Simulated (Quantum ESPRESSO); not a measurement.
**MgO2: 7 runs along one coordinate**

System: MgO2 (Pa-3, 12 atoms in the cell).
Method: Kohn-Sham DFT of a periodic cell, PBEsol, GBRV 1.5 PBEsol, no spin polarisation (Quantum ESPRESSO 7.5).

The 7 runs differ only in the geometry, by an even scaling of the cell at fixed fractional positions. The structure derives from a Materials Project entry.

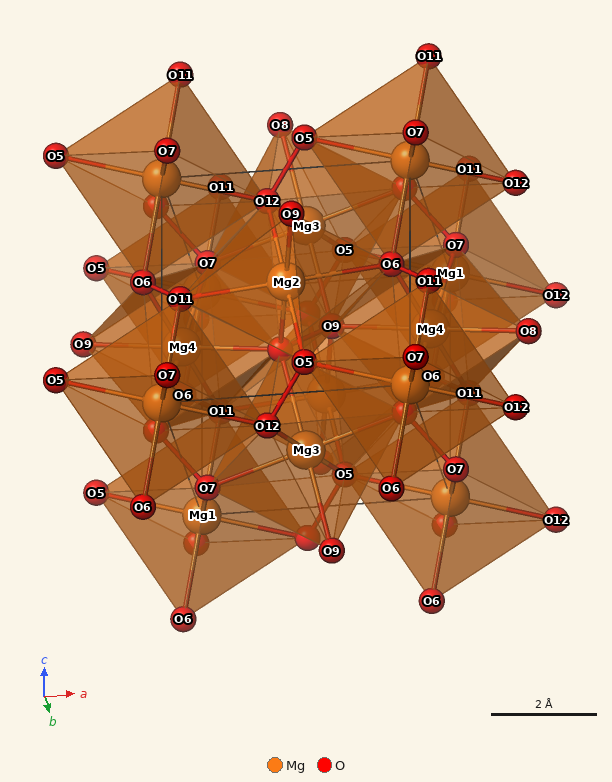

Figure 1. The structure of run 4 (polyhedral view of the cell of the calculation, seen at an oblique angle; polyhedra are completed across the faces of the cell; atoms are numbered from 1 in the order of the input).

### The input of run 4
```
&CONTROL
  calculation = 'scf'
  prefix = 'pwscf'
  outdir = './tmp'
  pseudo_dir = './pseudo'
  tprnfor = .true.
  tstress = .true.
  disk_io = 'low'
/
&SYSTEM
  ibrav = 0
  A = 4.82861247
  nat = 12
  ntyp = 2
  ecutwfc = 45
  ecutrho = 360
  nbnd = 57
  occupations = 'smearing'
  smearing = 'fd'
  degauss = 0.00367493
/
&ELECTRONS
  conv_thr = 2.4d-09
  electron_maxstep = 120
  mixing_beta = 0.5
/
ATOMIC_SPECIES
Mg    24.3050 mg_pbesol_v1.4.uspp.F.UPF
O     15.9990 o_pbesol_v1.2.uspp.F.UPF
CELL_PARAMETERS alat
   1.0000000000    0.0000000000    0.0000000000
   0.0000000000    1.0000000000    0.0000000000
   0.0000000000    0.0000000000    1.0000000000
ATOMIC_POSITIONS alat
Mg     0.0000000000    0.0000000000    0.0000000000
Mg     0.5000000000    0.0000000000    0.5000000000
Mg     0.5000000000    0.5000000000    0.0000000000
Mg     0.0000000000    0.5000000000    0.5000000000
O      0.5894244400    0.9105755600    0.0894244400
O      0.9105755600    0.0894244400    0.5894244400
O      0.0894244400    0.5894244400    0.9105755600
O      0.4105755600    0.4105755600    0.4105755600
O      0.5894244400    0.5894244400    0.5894244400
O      0.9105755600    0.4105755600    0.0894244400
O      0.0894244400    0.9105755600    0.4105755600
O      0.4105755600    0.0894244400    0.9105755600
K_POINTS automatic
6 6 6 0 0 0
```

### File bands.in of run 4
```
&CONTROL
  calculation = 'bands'
  prefix = 'pwscf'
  outdir = './tmp'
  pseudo_dir = './pseudo'
  disk_io = 'low'
  verbosity = 'high'
/
&SYSTEM
  ibrav = 0
  A = 4.82861247
  nat = 12
  ntyp = 2
  ecutwfc = 45
  ecutrho = 360
  nbnd = 57
  occupations = 'smearing'
  smearing = 'fd'
  degauss = 0.00367493
/
&ELECTRONS
  conv_thr = 1d-08
  electron_maxstep = 120
  mixing_beta = 0.5
  diago_full_acc = .true.
/
ATOMIC_SPECIES
Mg    24.3050 mg_pbesol_v1.4.uspp.F.UPF
O     15.9990 o_pbesol_v1.2.uspp.F.UPF
CELL_PARAMETERS alat
   1.0000000000    0.0000000000    0.0000000000
   0.0000000000    1.0000000000    0.0000000000
   0.0000000000    0.0000000000    1.0000000000
ATOMIC_POSITIONS alat
Mg     0.0000000000    0.0000000000    0.0000000000
Mg     0.5000000000    0.0000000000    0.5000000000
Mg     0.5000000000    0.5000000000    0.0000000000
Mg     0.0000000000    0.5000000000    0.5000000000
O      0.5894244400    0.9105755600    0.0894244400
O      0.9105755600    0.0894244400    0.5894244400
O      0.0894244400    0.5894244400    0.9105755600
O      0.4105755600    0.4105755600    0.4105755600
O      0.5894244400    0.5894244400    0.5894244400
O      0.9105755600    0.4105755600    0.0894244400
O      0.0894244400    0.9105755600    0.4105755600
O      0.4105755600    0.0894244400    0.9105755600
K_POINTS crystal
60
 0.0000000000  0.0000000000  0.0000000000 1
 0.0000000000  0.0714285714  0.0000000000 1
 0.0000000000  0.1428571429  0.0000000000 1
 0.0000000000  0.2142857143  0.0000000000 1
 0.0000000000  0.2857142857  0.0000000000 1
 0.0000000000  0.3571428571  0.0000000000 1
 0.0000000000  0.4285714286  0.0000000000 1
 0.0000000000  0.5000000000  0.0000000000 1
 0.0714285714  0.5000000000  0.0000000000 1
 0.1428571429  0.5000000000  0.0000000000 1
 0.2142857143  0.5000000000  0.0000000000 1
 0.2857142857  0.5000000000  0.0000000000 1
 0.3571428571  0.5000000000  0.0000000000 1
 0.4285714286  0.5000000000  0.0000000000 1
 0.5000000000  0.5000000000  0.0000000000 1
 0.4545454545  0.4545454545  0.0000000000 1
 0.4090909091  0.4090909091  0.0000000000 1
 0.3636363636  0.3636363636  0.0000000000 1
 0.3181818182  0.3181818182  0.0000000000 1
 0.2727272727  0.2727272727  0.0000000000 1
 0.2272727273  0.2272727273  0.0000000000 1
 0.1818181818  0.1818181818  0.0000000000 1
 0.1363636364  0.1363636364  0.0000000000 1
 0.0909090909  0.0909090909  0.0000000000 1
 0.0454545455  0.0454545455  0.0000000000 1
 0.0000000000  0.0000000000  0.0000000000 1
 0.0357142857  0.0357142857  0.0357142857 1
 0.0714285714  0.0714285714  0.0714285714 1
 0.1071428571  0.1071428571  0.1071428571 1
 0.1428571429  0.1428571429  0.1428571429 1
 0.1785714286  0.1785714286  0.1785714286 1
 0.2142857143  0.2142857143  0.2142857143 1
 0.2500000000  0.2500000000  0.2500000000 1
 0.2857142857  0.2857142857  0.2857142857 1
 0.3214285714  0.3214285714  0.3214285714 1
 0.3571428571  0.3571428571  0.3571428571 1
 0.3928571429  0.3928571429  0.3928571429 1
 0.4285714286  0.4285714286  0.4285714286 1
 0.4642857143  0.4642857143  0.4642857143 1
 0.5000000000  0.5000000000  0.5000000000 1
 0.4545454545  0.5000000000  0.4545454545 1
 0.4090909091  0.5000000000  0.4090909091 1
 0.3636363636  0.5000000000  0.3636363636 1
 0.3181818182  0.5000000000  0.3181818182 1
 0.2727272727  0.5000000000  0.2727272727 1
 0.2272727273  0.5000000000  0.2272727273 1
 0.1818181818  0.5000000000  0.1818181818 1
 0.1363636364  0.5000000000  0.1363636364 1
 0.0909090909  0.5000000000  0.0909090909 1
 0.0454545455  0.5000000000  0.0454545455 1
 0.0000000000  0.5000000000  0.0000000000 1
 0.5000000000  0.5000000000  0.0000000000 1
 0.5000000000  0.5000000000  0.0625000000 1
 0.5000000000  0.5000000000  0.1250000000 1
 0.5000000000  0.5000000000  0.1875000000 1
 0.5000000000  0.5000000000  0.2500000000 1
 0.5000000000  0.5000000000  0.3125000000 1
 0.5000000000  0.5000000000  0.3750000000 1
 0.5000000000  0.5000000000  0.4375000000 1
 0.5000000000  0.5000000000  0.5000000000 1
```

Command:
```bash
OMP_NUM_THREADS=1 mpirun -n 2 pw.x -nk 2 -in pw.in > pw.out
OMP_NUM_THREADS=1 mpirun -n 2 pw.x -nk 2 -in bands.in > bands.out
```

Lattice vectors (Å) and fractional positions of run 4:
```
   4.828612    0.000000    0.000000
   0.000000    4.828612    0.000000
   0.000000    0.000000    4.828612
Mg  0.000000  0.000000  0.000000
Mg  0.500000  0.000000  0.500000
Mg  0.500000  0.500000  0.000000
Mg  0.000000  0.500000  0.500000
O   0.589424  0.910576  0.089424
O   0.910576  0.089424  0.589424
O   0.089424  0.589424  0.910576
O   0.410576  0.410576  0.410576
O   0.589424  0.589424  0.589424
O   0.910576  0.410576  0.089424
O   0.089424  0.910576  0.410576
O   0.410576  0.089424  0.910576
```

Run 2 has the same physical settings and fractional positions; its lattice vectors (Å) are:
```
   4.763353    0.000000    0.000000
   0.000000    4.763353    0.000000
   0.000000    0.000000    4.763353
```

### Results, with one run withheld

| run | volume per atom (Å³) | free energy per atom, from the lowest run given (meV) | pressure (GPa) | gap on the mesh (eV) |
| --- | --- | --- | --- | --- |
| 1 | 8.819 | 22.06 | 11.66 | 4.25 |
| 2 | 9.007 | ? | ? | ? |
| 3 | 9.194 | 3.24 | 4.14 | 4.00 |
| 4 | 9.382 | 0.00 | 0.92 | 3.88 |
| 5 | 9.569 | 0.36 | −1.99 | 3.77 |
| 6 | 9.757 | 3.97 | −4.61 | 3.66 |
| 7 | 9.945 | 10.53 | −6.98 | 3.56 |

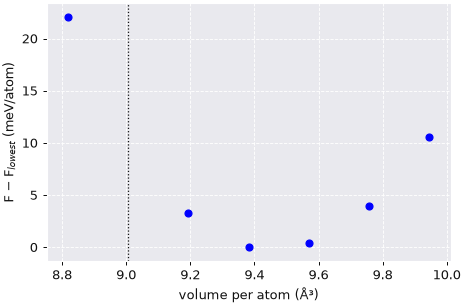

Figure 2. Free energy per atom of the runs given; the dotted line marks run 2.

Fit the runs given and predict run 2.

A cubic polynomial in V^(−2/3) (the Birch–Murnaghan form), fitted to the 6 runs given, misses them by under 0.01 meV per atom. With x = V^(−2/3) − 0.22401 Å⁻², it reads F = −0.23792 + 144.46 x + 1.9717e+05 x² + 47408 x³ (meV per atom). At run 2 it gives 10.42 meV per atom, and the run itself gives 10.45. The slope of the fit gives a pressure −dF/dV of 7.97 GPa there, and the run prints 7.70 GPa. The two needn't agree exactly: the fit is approximate, and the printed stress carries an error of its own. The fit has its minimum at 9.455 Å³ per atom, where V d²F/dV² gives 149 GPa. Cell shape and fractional positions are held, so this is the stiffness under even scaling; the relaxed bulk modulus wasn't computed. The gap on the mesh goes, without turning, from 4.25 eV in run 1 to 3.56 eV in run 7; run 2 has 4.12 eV. These are gaps of this functional on this mesh, which can miss the band edges; they aren't the measured gap.

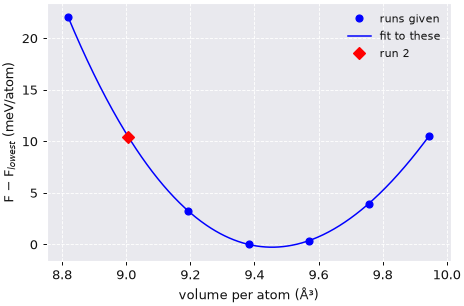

Figure 3. The fit and the withheld run.

### Some lines of the output (run 2)
```
[...]
     number of k points=    24  Fermi-Dirac smearing, width (Ry)=  0.0037
     total energy              =    -758.50729408 Ry
     total energy              =    -758.64139595 Ry
     total energy              =    -758.64495380 Ry
     total energy              =    -758.64556108 Ry
     total energy              =    -758.64561470 Ry
     total energy              =    -758.64561664 Ry
     total energy              =    -758.64561672 Ry
     total energy              =    -758.64561674 Ry
     the Fermi energy is     9.0352 ev
!    total energy              =    -758.64561674 Ry
     The total energy is F=E-TS. E is the sum of the following terms:
     Computing stress (Cartesian axis) and pressure
          total   stress  (Ry/bohr**3)                   (kbar)     P=       77.03
```

Wall times with 12 atoms in the input: PBEsol single point (6 runs), 58 to 64 s each; PBEsol band structure, 2.4 min. They ran on 2 MPI ranks of Arm Neoverse V1. Each time covers all that its run computed. The hosts were shared with other jobs.
